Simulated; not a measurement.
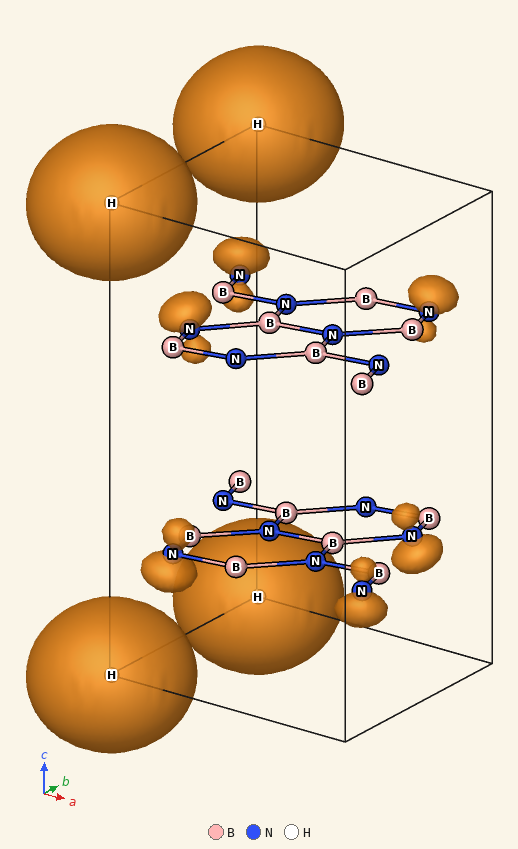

*B₁₄HN₁₄ (cell with a defect). Isosurfaces of the magnetisation density (up minus down) at +0.008 (orange) and −0.008 e/Å³ (purple), seen slightly off an axis. Sticks mark near contacts.*

Spin-polarised.

Method: DFT PBE, scalar-relativistic, plane waves, PAW.

The density is the valence pseudo-density of a PAW calculation; it isn't the true density close to the nuclei.

Where is the spin, and how is it ordered?

The largest spin moments sit on H: +0.8 μB in one cell of 29 atoms: a single local moment. The cell of the calculation (29 atoms) carries 1.0 μB of net spin moment. Only one sign reaches the isovalue.

Timing: the PBE relaxation behind this (29 atoms in its input) took 41 s (wall time) on 4 threads of Arm Neoverse V2, with a peak memory of 1.1 GiB. The host was shared, so the time is rough. The program was a development build.
